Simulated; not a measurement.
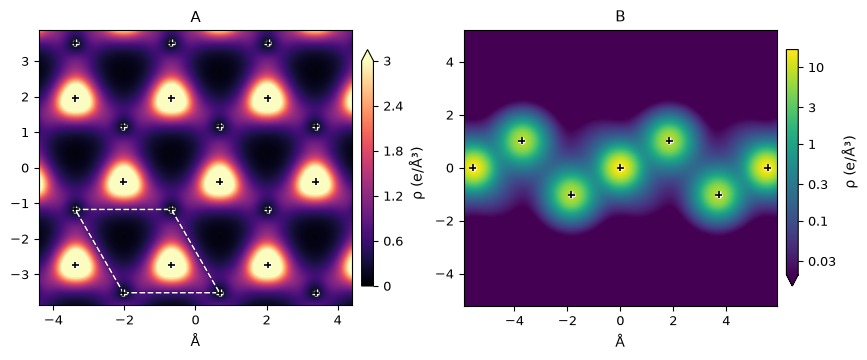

The valence electron density of 2 systems, each on a plane through atoms (crosses mark nuclei in the plane).

Level of theory: DFT PBE+D3(BJ), scalar-relativistic, plane waves, PAW.

System 1: SnO2 (slab), the (110) plane of the calculation cell, a cut from vacuum to vacuum. 

```
CELL_PARAMETERS angstrom
3.21543 0.00000 0.00000
-1.60772 2.78465 0.00000
0.00000 0.00000 32.00000
ATOMIC_POSITIONS crystal
Sn 0.00000 0.00000 0.50000
O 0.33333 0.66667 0.53174
O 0.66667 0.33333 0.46826
```

System 2: BN, the (001) plane of the conventional cell. Space group P6₃/mmc; changed on purpose from its base cell (strain +0.080 along x and y, +0.040 along z, atoms carried along); computed pressure about −38 GPa in this cell.

```
CELL_PARAMETERS angstrom
2.70695 0.00000 0.00000
-1.35348 2.34429 0.00000
0.00000 0.00000 6.88152
ATOMIC_POSITIONS crystal
B 0.33333 0.66667 0.25000
B 0.66667 0.33333 0.75000
N 0.33333 0.66667 0.75000
N 0.66667 0.33333 0.25000
```

> Which map belongs to which system?

Panel A is system 2, BN: the plane holds B and N. B–N (1.56 Å): ρ at the midpoint is about 1.4 e/Å³. Panel B is system 1, SnO2: the plane holds Sn and O. Sn–O (2.12 Å): ρ is about 0.61 e/Å³ halfway.

Timing: of two timed runs behind this (PBE+D3(BJ) single point; inputs of 3 to 4 atoms), the shorter took 3.5 s of wall time and the longer 54 s, on 1 to 2 threads of Intel Xeon at 2.5 GHz (Skylake/Cascade Lake). The hosts were shared, so the times are rough. The program was a development build.
